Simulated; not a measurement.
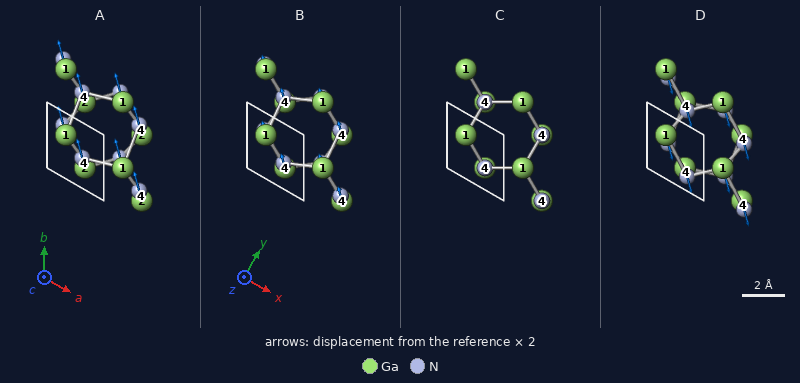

Frames of a one-coordinate scan of crystalline GaN (P6_3mc). Style: ball-and-stick. Shown: the cell of the calculation, repeated 2 × 2 × 1 with one cell outlined, along the c axis. Blue arrows: displacements from the reference.

Theory: DFT PBE, scalar-relativistic, plane waves, PAW. Set-up: plane-wave cutoff 420 eV; k-point mesh 12 × 12 × 6; occupations gaussian; smearing width 0.05 eV; no spin polarisation. Energies (free energies at the smearing named) are counted from the cell as listed in its source, which wasn't relaxed.

**Which coordinate changes from frame to frame?**

The whole N sublattice is shifted rigidly, along Cartesian [1 -1 0], all else fixed. In the frames the displacement is −0.50 Å (A), −0.25 Å (B), 0.00 Å (C), 0.4375 Å (D). Their energies are 3.93 eV/cell, 0.85 eV/cell, 0.00 eV/cell, 2.88 eV/cell.

Timing: 9 of the runs behind this (PBE single point; inputs of 4 atoms) needed 2.5 to 19 s of wall time each (median 16 s), on 1 to 2 threads of Arm Neoverse V2 or Intel Xeon 6975P-C (Granite Rapids). The hosts were shared, so the times are rough. The program was a development build.
